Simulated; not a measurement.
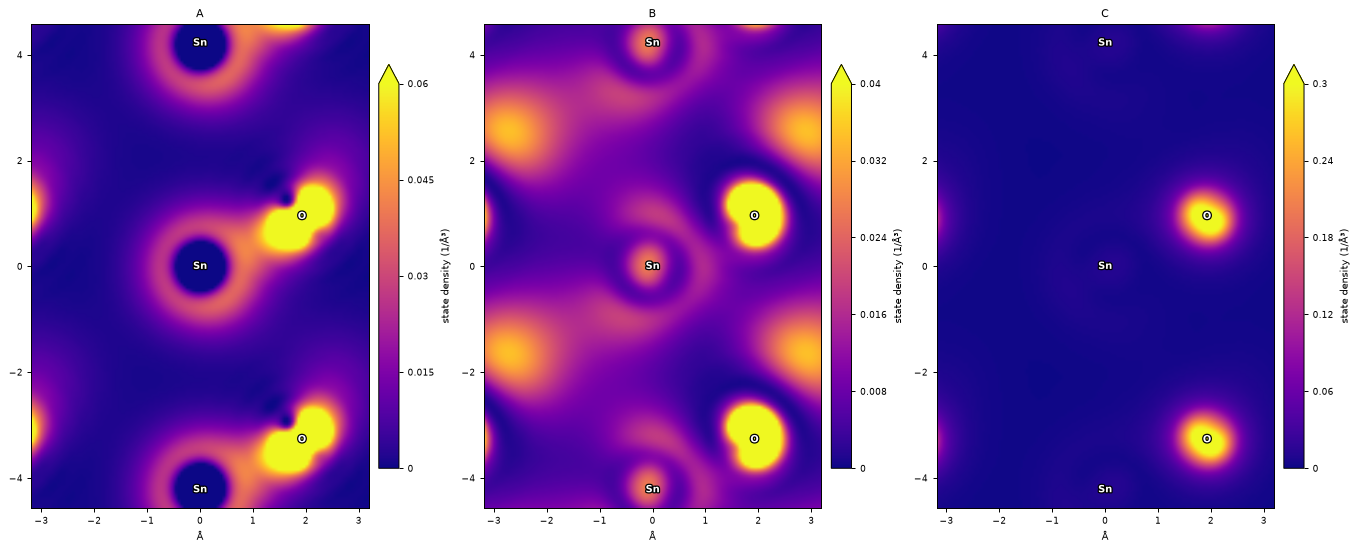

SnO: densities of the states in three energy windows, on the (100) plane of the conventional cell.

Space group Pmn2_1. The cell comes from a database of computed structures, not from a measurement.

Method: DFT PBE, scalar-relativistic, plane waves, PAW.

The plotted fields are those of the smooth pseudo-waves, so they aren't physical inside the PAW spheres.

```yaml
crystal:
  lattice:
    - [3.35500, 0.00000, 0.00000]
    - [0.00000, 5.67410, 0.00000]
    - [0.00000, 0.00000, 4.22197]
  atoms:
    - { symbol: Sn, position: [0.00000, 0.23191, 0.51314] }
    - { symbol: Sn, position: [0.50000, 0.76809, 0.01314] }
    - { symbol: O, position: [0.00000, 0.89125, 0.73686] }
    - { symbol: O, position: [0.50000, 0.10875, 0.23686] }
```

Question: The windows, about the valence-band maximum, are −8.1 to −5.4 eV, −5.4 to −2.7 eV and +1.4 to +2.0 eV. Which panel shows which?

Answer: Panel A: −8.1 to −5.4 eV, the lower third of the upper valence band, mainly Sn 5s (45 %) and O 2p (45 %).
Panel B: +1.4 to +2.0 eV, the bottom of the conduction band, mainly Sn 5p (75 %), O 2p (15 %) and O 2s (10 %).
Panel C: −5.4 to −2.7 eV, the middle third of the upper valence band, mainly O 2p (75 %) and Sn 5p (20 %).
The characters are Löwdin shares on a minimal set of atomic orbitals.

Cost of the run: 7.9 s on 1 thread of Intel(R) Xeon(R) 6975P-C (Granite Rapids), with other jobs on the host, peak memory 0.44 GiB.
